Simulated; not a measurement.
ZrS: several calculations on one system

**1. Relaxation**

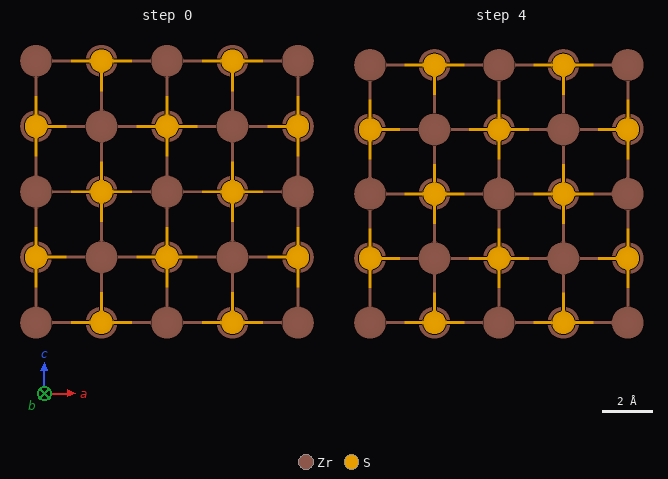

The structure of solid ZrS (set up in Fm-3m) before (left) and after (right) a relaxation, at one scale.

Style: ball-and-stick. Shown: the conventional cell (4 times the calculation's cell), repeated 2 × 1 × 2 with one cell outlined, along the b axis. Lengths and directions refer to the drawn axes.

Level of theory: DFT PBEsol, scalar-relativistic, plane waves, PAW.

Input
```yaml
crystal:
  lattice:
    - [0.0, 2.625, 2.625]
    - [2.625, 0.0, 2.625]
    - [2.625, 2.625, 0.0]
  atoms:
    - { symbol: Zr, position: [0.0, 0.0, 0.0] }
    - { symbol: S, position: [0.5, 0.5, 0.5] }
basis:
  ecutwfc: 420
kpoints:
  mp_grid: { grid: [14, 14, 14] }
hamiltonian:
  xc: pbesol
scf:
  occupations: { method: gaussian, width: 0.1 }
output:
  forces: true
  stress: true
  eigenvalues: true
relax:
  adjacent_minimum: "off"
  f_tol: 0.005
  max_steps: 80
  cell: { stress_tol: 0.05 }
```

Command:
```bash
dft run input.yaml --threads 1 --pin off --max-ram 2560MiB --backend cpu --events-out ev --progress --plain --runs-dir out
```

### What changed between the two?

No atom moves by more than 0.005 Å relative to the cell. The volume changes by −4.7 %, with a = b = c 5.250 → 5.166 Å (−1.6 %). Some distances before and after: Zr1–S2 2.625 → 2.583 Å. The space group stays Fm-3m (No. 225). After 3 accepted moves (4 points after the start) the energy has fallen by 35.8 meV per cell of the calculation. All forces vanish by symmetry, so only the cell relaxes. The pressure goes from −6.43 to −0.01 GPa. The SCF was repeated once at an unchanged geometry on a basis and grid sized afresh for the cell, which shifted the energy by 0.2 meV per cell of the calculation at most.

**2. Relaxation**

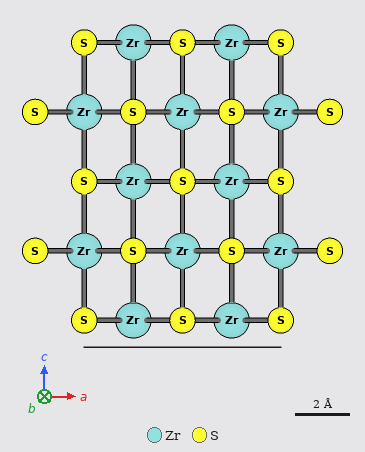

A slab of composition ZrS (cut from the Fm-3m phase), before the relaxation. Style: ball-and-stick. Shown: the 2 × 1 repeat of the cell, outlined in the plane, without the vacuum, along the b axis.

Case: (1 0 0) slab, atoms relaxed. The slab is the (1 0 0) face of ZrS.

All numbers below come from an electronic-structure code, DFT PBEsol, scalar-relativistic, plane waves, PAW.

Input
```yaml
crystal:
  lattice:
    - [3.6530201928, 0.0, 0.0]
    - [0.0, 3.6530201928, 0.0]
    - [0.0, 0.0, 25.3323014004]
  atoms:
    - { symbol: Zr, position: [0.5, 0.5, 0.2960646915] }
    - { symbol: S, position: [0.0, 0.0, 0.2960646915] }
    - { symbol: Zr, position: [0.0, 0.0, 0.3980323458] }
    - { symbol: S, position: [0.5, 0.5, 0.3980323458] }
    - { symbol: Zr, position: [0.5, 0.5, 0.5] }
    - { symbol: S, position: [0.0, 0.0, 0.5] }
    - { symbol: Zr, position: [0.0, 0.0, 0.6019676542] }
    - { symbol: S, position: [0.5, 0.5, 0.6019676542] }
    - { symbol: Zr, position: [0.5, 0.5, 0.7039353085] }
    - { symbol: S, position: [0.0, 0.0, 0.7039353085] }
basis:
  ecutwfc: 420
kpoints:
  mp_grid: { grid: [10, 10, 1] }
hamiltonian:
  xc: pbesol
scf:
  occupations: { method: gaussian, width: 0.1 }
output:
  forces: true
  eigenvalues: true
  write_density: true
  write_potential: true
  elf: true
  volumetric_format: npy
relax:
  adjacent_minimum: "off"
  f_tol: 0.02
  max_steps: 60
efield:
  axis: 3
  dipole_correction: true
  ramp_width: 0.04
```

Launched with:
```bash
dft run input.yaml --threads 1 --pin off --max-ram 2560MiB --backend cpu --events-out ev --progress --plain --runs-dir out
```

What does the optimiser find from here?

Answer. After 5 accepted moves (6 points after the start) the energy has fallen by 1.033 eV per cell of the calculation. Largest force component: 2 eV/Å at the start, 0.011 eV/Å at the end. 1 step only repeated the SCF at the same geometry. The largest moves relative to the layer's centre, 0.28 Å, are those of Zr1 and Zr9. Zr9 goes along the normal (−c). By element the largest moves are Zr 0.28 Å, S 0.25 Å. The lattice vectors keep their values. Some distances before and after: Zr1–Zr3 3.653 → 3.411 Å, S8–Zr9 2.583 → 2.384 Å, S2–Zr3 2.583 → 2.750 Å, S6–Zr7 2.583 → 2.662 Å. Among the angles between lasting bonds that change: Zr1–S2–Zr1 180.0° → 157.1°, S2–Zr1–S2 180.0° → 157.1°, S2–Zr1–S4 90.0° → 101.4°. Cost: 9.4 min on 1 thread of Intel(R) Xeon(R) Processor @ 2.50GHz (Skylake/Cascade Lake) (shared host), peak memory 0.67 GiB.

History of the run:

| step | E − E(0), meV/atom | largest force component, eV/Å | note |
| --- | --- | --- | --- |
| 0 | 0.00 | 1.9603 |  |
| 1 | -87.29 | 0.6251 |  |
| 2 | -89.02 | 1.1027 |  |
| 3 | -102.58 | 0.1303 |  |
| 4 | -103.33 | 0.0200 |  |
| 5 | -103.33 | 0.0201 | same geometry, SCF repeated |
| 6 | -103.35 | 0.0110 |  |

The end point in the same view:

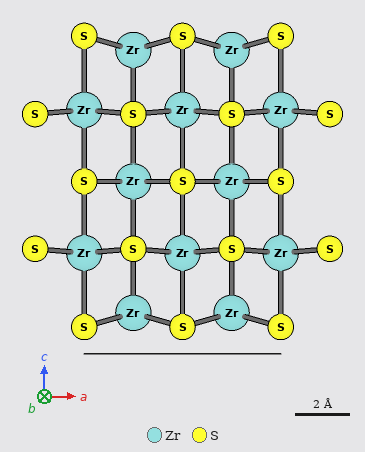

**3. A change**

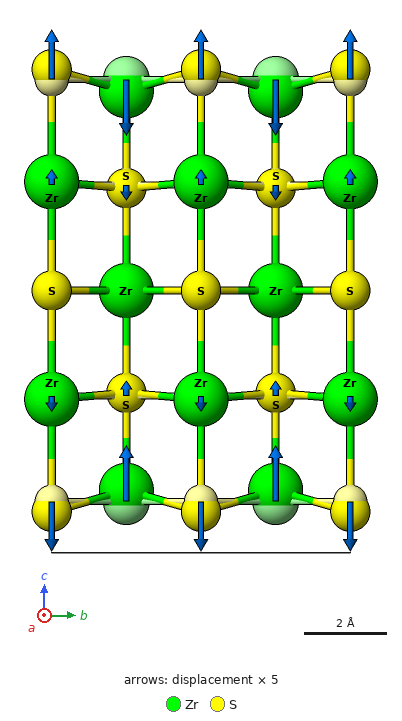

A (1 0 0) slab of ZrS as cut from the relaxed bulk, drawn pale, and a changed version of it, drawn solid. The blue arrows show how the atoms are displaced, magnified 5 times. A ball-and-stick model of the 2 × 2 repeat of the cell, outlined in the plane, without the vacuum, seen along the a axis.

These are results of DFT PBEsol, scalar-relativistic, plane waves, PAW, not measurements. Set-up: plane-wave cutoff 420 eV; occupations gaussian; smearing width 0.1 eV; no spin polarisation. The k-mesh is chosen for each cell (10×10×13, 10×10×1).

### What was done to the structure, and with what result?

The atoms of the slab are relaxed at the bulk's in-plane cell. The surface energy (mean of the two faces) falls from 1.04 to 0.41 J/m². The top spacing, between the ZrS and ZrS planes, goes from 2.58 to 2.57 Å (−0.6 %), the bottom one (ZrS to ZrS) from 2.58 to 2.57 Å (−0.6 %). The top plane rumples by 0.52 Å. The cell stays as it was. The largest moves relative to the layer's centre, 0.28 Å, are those of Zr atoms. Largest moves by element: Zr 0.28 Å, S 0.25 Å. Near-neighbour distances before and after: S–Zr 2.583 → 2.384 to 2.750 Å.
